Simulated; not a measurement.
## AlInAs₂: geometry relaxation

AlInAs₂ (P-4m2, 4 atoms in the cell), computed with DFT r2SCAN, scalar-relativistic, plane waves, PAW, no spin polarisation.

The structure was made by swapping elements on the sites of another compound; it need not be a known phase. It belongs to a series of runs on one base structure; here: Ga -> Al on all its sites, cell and atoms relaxed.

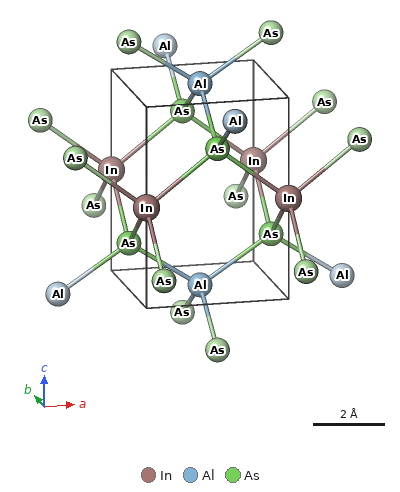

Fig. 1: The input geometry (ball-and-stick view of the cell of the calculation, seen slightly off an axis; neighbours outside the cell are drawn fainter). An atom can appear more than once, as a periodic image.

## Results in brief

- outcome: converged
- space group (tolerance 0.01 Å): P-4m2 (115)
- electrons treated: 46
- free energy: −15883.3670 eV
- Fermi energy: 7.448 eV
- gap on the k-point mesh: 1.19 eV
- pressure: −0.01 GPa
- final volume: 101.97 Å³
- largest force (length of the vector) at the end: under 0.001 eV/Å
- final cell: a = 4.158 Å, b = 4.158 Å, c = 5.896 Å, α = 90.00°, β = 90.00°, γ = 90.00°
- hardware: 1 thread of Intel Xeon (Granite Rapids), 192 GiB of memory available, shared host
- wall time: 62 s
- peak memory: 0.65 GiB

## Input file
```yaml
crystal:
  lattice:
    - [4.1477619379, 0.0, 0.0]
    - [0.0, 4.1477619379, 0.0]
    - [0.0, 0.0, 5.9144311516]
  atoms:
    - { symbol: In, position: [0.0, 0.0, 0.5] }
    - { symbol: Al, position: [0.5, 0.5, 0.0] }
    - { symbol: As, position: [0.5, 0.0, 0.769887118] }
    - { symbol: As, position: [0.0, 0.5, 0.230112882] }
basis:
  ecutwfc: 500
kpoints:
  mp_grid: { grid: [8, 8, 6] }
hamiltonian:
  xc: r2scan
scf:
  occupations: { method: gaussian, width: 0.02 }
output:
  forces: true
  stress: true
  eigenvalues: true
relax:
  adjacent_minimum: "off"
  f_tol: 0.01
  max_steps: 60
  cell: { stress_tol: 0.1 }
```

Run as:
```bash
dft run input.yaml --threads 1 --pin off --max-ram 2560MiB --backend cpu --events-out ev --progress --plain --runs-dir out
```

## Output
```
Engine: dft, x86_64-unknown-linux-gnu
Pseudopotentials: kind: paw
Pseudopotential: In, paw, valence charge 13, recommended cutoff 500 eV (meta_gga), In.paw
Pseudopotential: Al, paw, valence charge 3, recommended cutoff 500 eV (meta_gga), Al.paw
Pseudopotential: As, paw, valence charge 15, recommended cutoff 500 eV (meta_gga), As.paw
Functional definition: r2SCAN
  parameter k0 = 0.174
  parameter k1 = 0.065
  parameter a1 = 4.9479
  exchange = r2scan_x(k0 = k0, k1 = k1, a1 = a1)
  correlation = r2scan_c
Crystal: 4 atoms, lattice volume = 101.751 Å³
Basis set: ecut = 500 eV, 2565 PW (Γ), exchange–correlation on 128×128×180 points (64 copies of the dense FFT grid, shifted against one another)
Bands: 28, of which v1, the nominal top of the filled ones, is band 23 counted from 1 (22 counted from 0)
Symmetry: 8 space group operations
Space group: P-4m2 (ITA 115), of the structure as read, at distance tolerance 4.7e-5 Å
k-points: 60 of 384 (time reversal used)
Non-local potential: In, projectors of the file, l = 0: 2, l = 1: 2, l = 2: 2, l = 3: 2
Non-local potential: Al, projectors of the file, l = 0: 2, l = 1: 2, l = 2: 1
Non-local potential: As, projectors of the file, l = 0: 2, l = 1: 2, l = 2: 3, l = 3: 1
PAW form: soft (Blöchl's): semilocal exchange-correlation on the pseudo side does not see the compensation charge
PAW frozen core: In, regenerated for the run's functional (the file was generated under x = pbe(κ = 0.804, μ = 0.2195149727645171), c = pbe(β = 0.06672455060314922))
PAW frozen core: Al, regenerated for the run's functional (the file was generated under x = pbe(κ = 0.804, μ = 0.2195149727645171), c = pbe(β = 0.06672455060314922))
PAW frozen core: As, regenerated for the run's functional (the file was generated under x = pbe(κ = 0.804, μ = 0.2195149727645171), c = pbe(β = 0.06672455060314922))
PAW one-centre angular grid: In, 590 points (default); XC on 289 of its mesh's 2783 points in the sphere
PAW one-centre angular grid: Al, 302 points (default); XC on 160 Gauss nodes
PAW one-centre angular grid: As, 590 points (default); XC on 160 Gauss nodes
Initial density: superposition of atomic densities (neutral atoms: chi_scale 0, normalization atom), corrected by the library's trained network
Initial wavefunctions: pseudopotential atomic-orbital guess
Functional: x = r2scan, c = r2scan; τ floored in thin density (d = 2e-4 eV/Å³)
SCF iter   1: F=—  HF=-15883.340610 eV  |F-HF|=—  |Δ(HF+E_count)|=         —  Δρ=4.90e-3  dr2=2.23e-2  dr2_τ=1.65e-2  ethr=1.77e-3  ⟨swp⟩=7.0  Hψ=8045  notcnv=0
preconditioner: auto → Resta (q_TF=auto, 2.390 Å⁻¹)  ε∞=3.1  [insulator: Δε(μ)=1.161 eV  Ē_g=12.875 eV  σ=0.020 eV  W_gap=1.00  n_scr=20 (ndim 8)  ℏωp=18.8 eV  f_vac=0.045  D(μ)=0.00/eV (n_scr^D=0)  ε∞_Penn≈3.1]
SCF iter   2: F=—  HF=-15883.366348 eV  |F-HF|=—  |Δ(HF+E_count)|=   2.57e-2  Δρ=2.27e-3  dr2=5.64e-3  dr2_τ=8.98e-5  ethr=4.85e-5  ⟨swp⟩=3.0  Hψ=3991  notcnv=0  defer=60
SCF iter   3: F=—  HF=-15883.365737 eV  |F-HF|=—  |Δ(HF+E_count)|=   6.11e-4  Δρ=8.87e-4  dr2=1.02e-3  dr2_τ=1.32e-5  ethr=1.23e-5  ⟨swp⟩=3.0  Hψ=3206  notcnv=0  defer=60
SCF iter   4: F=—  HF=-15883.365696 eV  |F-HF|=—  |Δ(HF+E_count)|=   4.12e-5  Δρ=2.21e-4  dr2=5.29e-5  dr2_τ=1.25e-6  ethr=2.21e-6  ⟨swp⟩=2.0  Hψ=2283  notcnv=0  defer=60
SCF iter   5: F=—  HF=-15883.365706 eV  |F-HF|=—  |Δ(HF+E_count)|=   9.49e-6  Δρ=7.05e-5  dr2=6.65e-6  dr2_τ=1.03e-7  ethr=1.15e-7  ⟨swp⟩=3.0  Hψ=3045  notcnv=0  defer=60
SCF iter   6: F=—  HF=-15883.365708 eV  |F-HF|=—  |Δ(HF+E_count)|=   2.73e-6  Δρ=1.17e-5  dr2=1.78e-7  dr2_τ=2.50e-9  ethr=1.45e-8  ⟨swp⟩=2.0  Hψ=2208  notcnv=0  defer=60
SCF iter   7: F=-15883.365709 eV  HF=-15883.365709 eV  |F-HF|=3.37e-10  |Δ(HF+E_count)|=   1.32e-7  Δρ=2.23e-6  dr2=7.56e-9  dr2_τ=1.05e-10  ethr=2.17e-10  ⟨swp⟩=8.9  Hψ=7177  notcnv=0
SCF 1 converged in 7 iterations: F = -15883.365709 eV  dr2 = 7.56e-9
  greatest PAW one-centre occupation: 0.999 electrons in one spin orbital (limit 2), on the As atom at site 3 (counted from 0), in its partial waves of l = 2
relax step   1: F+E_penalty+E_count = -15883.36570850 eV  Δ(F+E_penalty+E_count) = +0.000e0 eV  max|allowed force component| = 1.023e-1 eV/Å  Δτ_max = 0.0000 Å  P = +0.152 GPa  Ω = 101.751 Å³  (7 SCF iters, dr2 threshold 1.00e-7 eV, accepted)
Crystal: 4 atoms, lattice volume = 102.218 Å³
Basis set: ecut = 500 eV, 2589 PW (Γ), exchange–correlation on 128×128×180 points (64 copies of the dense FFT grid, shifted against one another)
Initial density: handed on by an earlier stage of this run
Initial wavefunctions: those handed on with the density
iter 1 solved again at ethr=9.65e-7 eV; its pass at ethr=3.10e-3 eV (dr2=4.44e-4 eV) is discarded
SCF iter   1: F=—  HF=-15883.365023 eV  |F-HF|=—  |Δ(HF+E_count)|=         —  Δρ=7.33e-4  dr2=4.66e-4  dr2_τ=1.12e-3  ethr=9.65e-7  ⟨swp⟩=2.0  Hψ=9038  notcnv=0
preconditioner: auto → Resta (q_TF=auto, 2.388 Å⁻¹)  ε∞=3.1  [insulator: Δε(μ)=1.177 eV  Ē_g=12.780 eV  σ=0.020 eV  W_gap=1.00  n_scr=28 (ndim 8)  ℏωp=18.7 eV  f_vac=0.043  D(μ)=0.00/eV (n_scr^D=0)  ε∞_Penn≈3.1]
SCF iter   2: F=—  HF=-15883.366392 eV  |F-HF|=—  |Δ(HF+E_count)|=   1.37e-3  Δρ=4.35e-4  dr2=1.45e-4  dr2_τ=1.48e-6  ethr=9.65e-7  ⟨swp⟩=2.0  Hψ=2620  notcnv=0
SCF iter   3: F=—  HF=-15883.366415 eV  |F-HF|=—  |Δ(HF+E_count)|=   2.35e-5  Δρ=9.83e-5  dr2=1.36e-5  dr2_τ=3.80e-7  ethr=3.16e-7  ⟨swp⟩=2.0  Hψ=2145  notcnv=0
SCF iter   4: F=—  HF=-15883.366418 eV  |F-HF|=—  |Δ(HF+E_count)|=   2.51e-6  Δρ=3.77e-5  dr2=1.35e-6  dr2_τ=1.65e-8  ethr=2.96e-8  ⟨swp⟩=2.0  Hψ=2019  notcnv=0
SCF iter   5: F=-15883.366418 eV  HF=-15883.366418 eV  |F-HF|=1.30e-7  |Δ(HF+E_count)|=   5.99e-7  Δρ=1.21e-5  dr2=2.32e-7  dr2_τ=2.56e-9  ethr=8.70e-10  ⟨swp⟩=5.5  Hψ=6589  notcnv=0
SCF 2 converged in 5 iterations: F = -15883.366418 eV  dr2 = 2.32e-7
relax step   2: F+E_penalty+E_count = -15883.36641807 eV  Δ(F+E_penalty+E_count) = -7.096e-4 eV  max|allowed force component| = 6.810e-2 eV/Å  Δτ_max = 0.0149 Å  P = -0.190 GPa  Ω = 102.218 Å³  energy of the carried Pulay correction = -3.637e-5 eV  (5 SCF iters, dr2 threshold 4.00e-7 eV, accepted)
Crystal: 4 atoms, lattice volume = 101.966 Å³
iter 1 solved again at ethr=1.28e-7 eV; its pass at ethr=3.10e-3 eV (dr2=5.90e-5 eV) is discarded
SCF iter   1: F=—  HF=-15883.366769 eV  |F-HF|=—  |Δ(HF+E_count)|=         —  Δρ=2.70e-4  dr2=5.72e-5  dr2_τ=1.69e-4  ethr=1.28e-7  ⟨swp⟩=2.4  Hψ=8845  notcnv=0
preconditioner: auto → Resta (q_TF=auto, 2.389 Å⁻¹)  ε∞=3.1  [insulator: Δε(μ)=1.191 eV  Ē_g=12.799 eV  σ=0.020 eV  W_gap=1.00  n_scr=28 (ndim 8)  ℏωp=18.8 eV  f_vac=0.040  D(μ)=0.00/eV (n_scr^D=0)  ε∞_Penn≈3.1]
SCF iter   2: F=—  HF=-15883.366989 eV  |F-HF|=—  |Δ(HF+E_count)|=   2.20e-4  Δρ=1.60e-4  dr2=1.90e-5  dr2_τ=2.33e-7  ethr=1.24e-7  ⟨swp⟩=2.0  Hψ=2338  notcnv=0
SCF iter   3: F=—  HF=-15883.366991 eV  |F-HF|=—  |Δ(HF+E_count)|=   2.39e-6  Δρ=3.74e-5  dr2=1.85e-6  dr2_τ=6.68e-8  ethr=4.12e-8  ⟨swp⟩=2.0  Hψ=2151  notcnv=0
SCF iter   4: F=-15883.366991 eV  HF=-15883.366991 eV  |F-HF|=3.60e-8  |Δ(HF+E_count)|=   1.54e-7  Δρ=1.51e-5  dr2=2.51e-7  dr2_τ=2.99e-9  ethr=6.30e-10  ⟨swp⟩=3.5  Hψ=6474  notcnv=0
SCF 3 converged in 4 iterations: F = -15883.366991 eV  dr2 = 2.51e-7
relax step   3: F+E_penalty+E_count = -15883.36699127 eV  Δ(F+E_penalty+E_count) = -5.732e-4 eV  max|allowed force component| = 1.803e-4 eV/Å  Δτ_max = 0.0057 Å  P = -0.014 GPa  Ω = 101.966 Å³  energy of the carried Pulay correction = -1.675e-5 eV  (4 SCF iters, dr2 threshold 2.90e-7 eV, accepted)
Initial wavefunctions: pseudopotential atomic-orbital guess (no wavefunctions were taken with the density)
iter 1 solved again at ethr=7.75e-8 eV; its pass at ethr=3.10e-3 eV (dr2=3.56e-5 eV) is discarded
SCF iter   1: F=—  HF=-15883.367006 eV  |F-HF|=—  |Δ(HF+E_count)|=         —  Δρ=1.87e-5  dr2=2.59e-7  dr2_τ=8.96e-9  ethr=7.75e-8  ⟨swp⟩=3.0  Hψ=12286  notcnv=0
preconditioner: auto → Resta (q_TF=auto, 2.389 Å⁻¹)  ε∞=3.1  [insulator: Δε(μ)=1.193 eV  Ē_g=12.798 eV  σ=0.020 eV  W_gap=1.00  n_scr=28 (ndim 8)  ℏωp=18.8 eV  f_vac=0.041  D(μ)=0.00/eV (n_scr^D=0)  ε∞_Penn≈3.1]
SCF iter   2: F=—  HF=-15883.367008 eV  |F-HF|=—  |Δ(HF+E_count)|=   1.49e-6  Δρ=1.01e-5  dr2=7.70e-8  dr2_τ=8.40e-9  ethr=5.64e-10  ⟨swp⟩=2.6  Hψ=2952  notcnv=0
SCF iter   3: F=—  HF=-15883.367008 eV  |F-HF|=—  |Δ(HF+E_count)|=   2.45e-7  Δρ=1.36e-6  dr2=2.64e-9  dr2_τ=4.32e-11  ethr=1.67e-10  ⟨swp⟩=2.0  Hψ=2159  notcnv=0
SCF iter   4: F=—  HF=-15883.367008 eV  |F-HF|=—  |Δ(HF+E_count)|=  7.13e-10  Δρ=5.62e-7  dr2=3.59e-10  dr2_τ=1.02e-11  ethr=5.73e-12  ⟨swp⟩=2.0  Hψ=3060  notcnv=0
SCF iter   5: F=-15883.367008 eV  HF=-15883.367008 eV  |F-HF|=2.18e-11  |Δ(HF+E_count)|=  3.87e-10  Δρ=1.15e-7  dr2=2.99e-11  dr2_τ=7.74e-13  ethr=1.00e-12  ⟨swp⟩=4.7  Hψ=5615  notcnv=0
SCF 4 converged in 5 iterations: F = -15883.367008 eV  dr2 = 2.99e-11
relax step   4: F+E_penalty+E_count = -15883.36700802 eV  Δ(F+E_penalty+E_count) = -1.675e-5 eV  max|allowed force component| = 1.764e-4 eV/Å  Δτ_max = 0.0000 Å  P = -0.014 GPa  Ω = 101.966 Å³  stress off target by 1.67e-2 GPa  SCF on the basis re-selected at this cell (its energy is not comparable with the rows above)  (5 SCF iters)
```

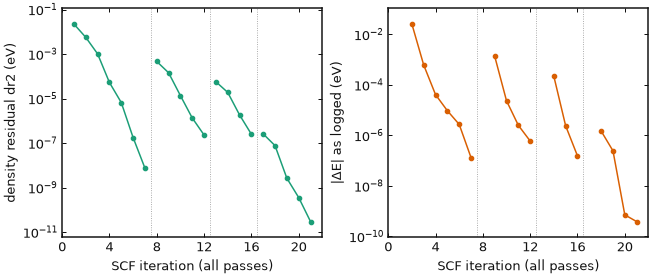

Fig. 2: Convergence of the self-consistent field: density residual dr2 and size of the energy change against the SCF iteration. The dotted lines part the SCF passes of the relaxation: geometry steps, rejected trials and re-solves on a re-selected basis. The passes take 7, 5, 4 and 5 iterations.

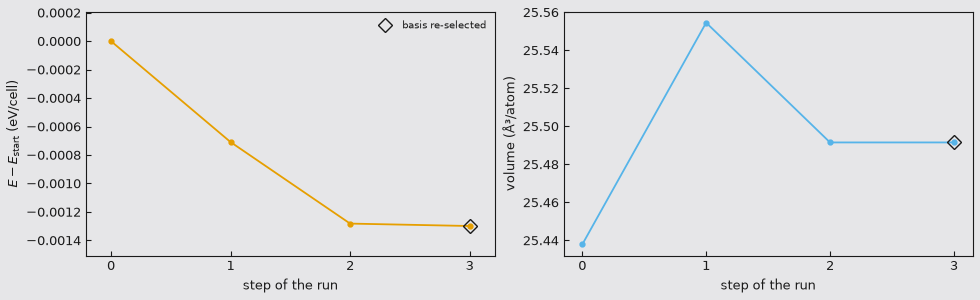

Fig. 3: Progress of the relaxation, step by step (the first geometry is step 0 here and step 1 in the log). The largest moves relative to the cell, 0.009 Å, are those of As3 and As4. Al and In stay in place. Cell: a = b 4.148 → 4.158 Å (+0.3 %), c 5.914 → 5.896 Å (−0.3 %). Volume +0.2 %. Distances before and after: In1–As3 2.617 → 2.624 Å. The space group stays P-4m2 (No. 115). After 2 geometry steps the energy has fallen by 1.3 meV per cell of the calculation. The largest force component goes from 0.1 to 0.00018 eV/Å. The pressure goes from 0.15 to −0.01 GPa. A last SCF at the same geometry on a re-selected plane-wave basis shifts the energy by next to nothing (0.0 meV per cell of the calculation). (Atoms are counted from 1 in the order of the input.)

```
basis re-selected at this cell: Δ(F+E_penalty+E_count) = -1.675e-5 eV, ΔP = +0.000 GPa vs the last step (what re-selecting the basis moved, of the pressure what is left beyond the Pulay correction that the steps carried, after the strain that the cell walked since its last selection, with what the two solves' SCF thresholds leave and, on support functions, any second-order correction that the steps lacked; it is no measure of the basis error at this ecutwfc). This SCF's stress stands 1.67e-2 GPa from its target on what of the cell is left free (relax.cell.stress_tol is 1.00e-1 GPa) and its largest allowed force component is 1.76e-4 eV/Å (relax.f_tol is 1.00e-2 eV/Å): within both
SCF converged after 5 iterations
Free energy (F): -15883.367008 eV
Harris-Foulkes:  -15883.367008 eV  (|F-HF|=2.18e-11)
Internal energy: -15883.367008 eV  (E = F + TS)
E sigma→0 (E₀):  -15883.367008 eV
Fermi energy:    7.447898 eV
--- Per-component energies (eV) ---
  E_band       = -616.402814
  E_kinetic    = 472.878397
  E_local      = -5516.632759  (includes V_loc(G=0)·N_el)
  E_nonlocal   = -962.334325
  E_hartree    = 2778.490702
  E_xc         = -385.933502
  E_vxc        = -306.150718  (∫ρ·V_xc dr)
  E_paw        = -8354.350560  (= ΣΔE_a)
  E_vpaw       = 121.550751  (= ΣTr[D̂ρ^β])
  E_aug_tail   = -0.000005  (compensation charges beyond the density's cutoff)
  E_vtau       = 17.304530  (kinetic-family band-sum trace: ∫τ·v_τ [+ j·A + Jᵃ·Aᵃ] dr)
  E_ewald      = -3913.475578
  E_core_change = -2.009378  (= ΣΔE_core)
  E_smearing   = -0.000000  (= −TS)
  E_closure    = -0.000000  (closes the sum)
  Σ components = -15883.367008   (vs F -15883.367008, Δ=0.00e0)
--- Forces (eV/Å), atoms counted from 1 ---
  atom   1  In     0.00000000     0.00000000    -0.00000000
  atom   2  Al     0.00000000     0.00000000     0.00000000
  atom   3  As    -0.00000000    -0.00000000    -0.00017636
  atom   4  As    -0.00000000     0.00000000     0.00017636
  max |Σ_I F_I| component: 3.47e-17 eV/Å
--- Stress (GPa, compression-positive) ---
       -0.012710      -0.000000      -0.000000
       -0.000000      -0.012710       0.000000
       -0.000000       0.000000      -0.016716
  P = ⅓ Tr σ = -0.0140 GPa (-0.140 kbar)
--- Band table (eV; the first three rows and the last of 60) ---
  k-point 0: bands = ["-28.5029", "-28.5029", "-28.4987", "-28.4982", "-28.4856", "-28.4856", "-28.4807", "-28.4799", "-28.4791", "-28.4789", "-7.9680", "-7.8177", "-7.8177", "-7.7445", "-7.7257", "-5.4221", "-3.3968", "1.0926", "4.4279", "4.4279", "6.5569", "6.8511", "6.8511", "8.0444", "8.8928", "9.2966", "11.2873", "11.2873"]
  k-point 1: bands = ["-28.5028", "-28.5028", "-28.4987", "-28.4983", "-28.4856", "-28.4856", "-28.4807", "-28.4799", "-28.4791", "-28.4789", "-7.9703", "-7.8179", "-7.8179", "-7.7435", "-7.7257", "-5.3265", "-3.6095", "1.4146", "4.5243", "4.5243", "5.7880", "6.6057", "6.6057", "8.5558", "9.1961", "9.5259", "11.0030", "11.6684"]
  k-point 2: bands = ["-28.5028", "-28.5028", "-28.4986", "-28.4983", "-28.4856", "-28.4856", "-28.4806", "-28.4800", "-28.4791", "-28.4789", "-7.9750", "-7.8184", "-7.8184", "-7.7417", "-7.7257", "-5.0495", "-4.0906", "2.2076", "4.6102", "4.7881", "4.7881", "6.0890", "6.0890", "8.9780", "9.7338", "10.2870", "10.4529", "12.6004"]
  k-point 59: bands = ["-28.5034", "-28.5026", "-28.4974", "-28.4974", "-28.4867", "-28.4853", "-28.4807", "-28.4807", "-28.4780", "-28.4780", "-7.9372", "-7.9372", "-7.7701", "-7.7687", "-7.7114", "-3.3464", "-3.3464", "1.2781", "1.4601", "3.5892", "3.8124", "3.9576", "3.9576", "11.5217", "11.5217", "11.7473", "12.4264", "12.5615"]
--- Relaxed structure (3 steps of the walk, 3 accepted, 1 SCFs on fresh bases) ---
  F+E_penalty+E_count = -15883.36700802 eV   max|allowed force component| = 1.764e-4 eV/Å   (the final SCF, on the basis selected at the relaxed cell)
  cell:  # Å, volume = 101.9662 Å³
    - [4.158490888712909, -1.7110949100325492e-34, 1.711094910032549e-33]
    - [-1.7110949100325492e-34, 4.158490888712909, 0.0]
    - [2.4399069162499985e-33, 0.0, 5.896367842140777]
  atoms:
    - { symbol: In, position: [6.311984769976734e-35, 2.0590230357872116e-84, 0.5] }
    - { symbol: Al, position: [0.5, 0.5, 2.1382117680737565e-50] }
    - { symbol: As, position: [0.5, 2.6727647100921956e-51, 0.7714334201699089] }
    - { symbol: As, position: [2.0532088389694434e-34, 0.5, 0.22856657983009115] }
```

## Trajectory as extended XYZ (Å, eV, eV/Å), 4 frames, from step=1 to step=4
```
4
Lattice="4.1478 0.0000 0.0000 0.0000 4.1478 0.0000 0.0000 0.0000 5.9144" Properties=species:S:1:pos:R:3:forces:R:3 step=1 energy=-15883.36571 pressure_GPa=0.15
In    0.0000    0.0000    2.9572    0.0000   0.0000   0.0000
Al    2.0739    2.0739    0.0000    0.0000   0.0000   0.0000
As    2.0739    0.0000    4.5534    0.0000   0.0000   0.1023
As    0.0000    2.0739    1.3610    0.0000   0.0000  -0.1023
4
Lattice="4.1617 0.0000 0.0000 0.0000 4.1617 0.0000 0.0000 0.0000 5.9020" Properties=species:S:1:pos:R:3:forces:R:3 step=2 energy=-15883.36642 pressure_GPa=-0.19
In    0.0000    0.0000    2.9510    0.0000   0.0000   0.0000
Al    2.0808    2.0808    0.0000    0.0000   0.0000   0.0000
As    2.0808    0.0000    4.5587    0.0000   0.0000  -0.0681
As    0.0000    2.0808    1.3433    0.0000   0.0000   0.0681
4
Lattice="4.1585 0.0000 0.0000 0.0000 4.1585 0.0000 0.0000 0.0000 5.8964" Properties=species:S:1:pos:R:3:forces:R:3 step=3 energy=-15883.36699 pressure_GPa=-0.01
In    0.0000    0.0000    2.9482    0.0000   0.0000   0.0000
Al    2.0792    2.0792    0.0000    0.0000   0.0000   0.0000
As    2.0792    0.0000    4.5487    0.0000   0.0000  -0.0002
As    0.0000    2.0792    1.3477    0.0000   0.0000   0.0002
4
Lattice="4.1585 0.0000 0.0000 0.0000 4.1585 0.0000 0.0000 0.0000 5.8964" Properties=species:S:1:pos:R:3:forces:R:3 step=4 energy=-15883.36701 pressure_GPa=-0.01
In    0.0000    0.0000    2.9482    0.0000   0.0000   0.0000
Al    2.0792    2.0792    0.0000    0.0000   0.0000   0.0000
As    2.0792    0.0000    4.5487    0.0000   0.0000  -0.0002
As    0.0000    2.0792    1.3477    0.0000   0.0000   0.0002
```
